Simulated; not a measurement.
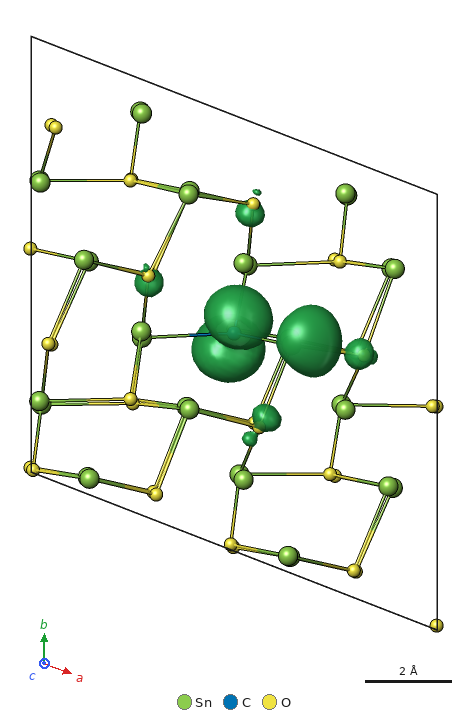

Figure. C on an oxygen site in SnO (64-site supercell, charge −1 at the neutral defect's positions). Spin density (up less down): green surfaces at +0.03, none at −0.03 e/Å³, in the supercell (defect at the centre) seen along the c axis.

Host space group Pmn2_1; k mesh 1×1×1 (Γ alone, too coarse to place levels well against the band edges), Gaussian smearing of 0.05 eV; spin-polarised; the charge is compensated by a uniform background, with no correction for the cell's size. The host cell comes from a database of computed structures, not from a measurement. The defect started at one place with small seeded moments; other sites and spin states weren't tried.

Method: DFT PBE, scalar-relativistic, plane waves, PAW.

Core electrons are frozen (PAW), so the fields are smoothed inside the atomic spheres.

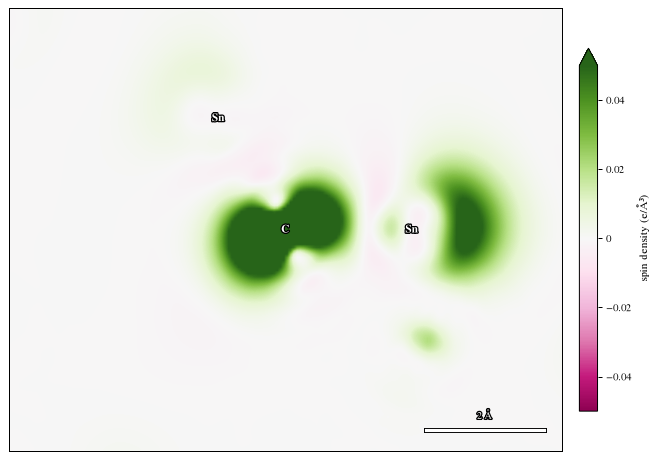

The same field as a map on a plane through the defect site (centre) and two of its neighbours; periodic copies of the defect may show near the edges.

What does the spin density show?

The supercell carries 1.0 μB.
The unpaired spin is localised: about 80 % of it stands above the even share that like atoms far from the site hold, and about 70 % lies on the four atoms within 2.2 Å of the site, out of 64. The largest shares are on the C atom at the site (45 %) and one Sn atom 2.1 Å from the site (20 %).
Shares are sums over atomic cells sized by the Bader volumes, so neighbours' cells catch the tails of the central atom's orbitals, and their own moments can be near zero or opposite.

Run times: 91 s (charged defect) and 5.1 s (perfect supercell), on 8 threads of Arm Neoverse V2, on a shared host.
